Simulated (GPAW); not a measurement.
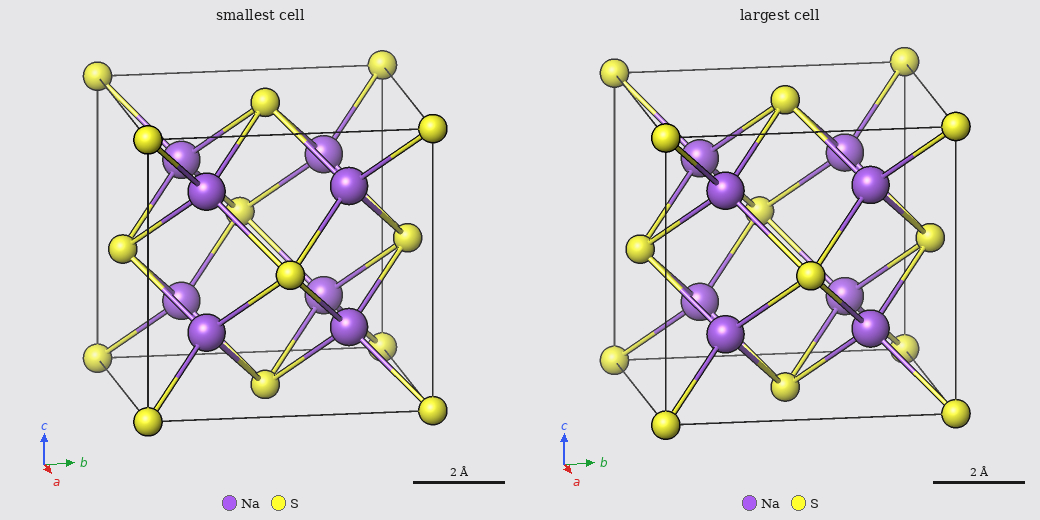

Na₂S, antifluorite, space group Fm-3m (No. 225), relaxed (cell and atoms, zero pressure) with five choices of dispersion term on top of PBEsol; the smallest and the largest of the relaxed conventional cells are drawn to one scale (sticks follow a distance rule). The start was a structure as deposited in the Crystallography Open Database.

Alike in all runs: GPAW 26.7.0; functional PBEsol; potentials PAW data sets generated in the run's folder for this functional; cutoff 800 eV; k mesh 7 × 7 × 7 on the run's cell of 3 atoms; occupations fermi-dirac, width 0.05 eV; no spin polarisation; no spin-orbit coupling.

| level | volume (Å³/atom) | a (Å) | gap (eV) |
| --- | --- | --- | --- |
| D3(BJ) | 21.74 | 6.389 | 2.60 |
| none | 22.95 | 6.507 | 2.42 |
| D3 | 22.01 | 6.416 | 2.56 |
| D3(BJ)-ATM | 21.88 | 6.403 | 2.58 |
| D4 | ? | ? | ? |

**Fill in the row of D4.**

Volume 22.64 Å³/atom; a 6.477 Å; gap 2.47 eV. That is between D3 and none in volume.

**Order the levels by the relaxed volume, smallest first.**

D3(BJ) (21.74 Å³/atom), D3(BJ)-ATM (21.88 Å³/atom), D3 (22.01 Å³/atom), D4 (22.64 Å³/atom), none (22.95 Å³/atom). Rows within a few tenths of a per cent can't be told apart.

Gaps are the least found on the k-mesh, which misses some points of high symmetry; where the band edges lie there, the true gap is smaller, at times by an eV.

Caveat: later steps reuse the first step's grids; semilocal functionals give gaps below the measured ones.

Time and hardware: 5 timed runs behind this (inputs of 3 atoms) needed 53 s to 1.8 min of wall time each (median 78 s), on one thread of Arm Neoverse V2. Of these: PBEsol cell relaxation, 53 s; PBEsol+D3 cell relaxation, 76 s; PBEsol+D3(BJ) cell relaxation, 78 s; PBEsol+D4 cell relaxation, 1.8 min. Each time covers all that its run computed. The hosts were shared with other jobs.
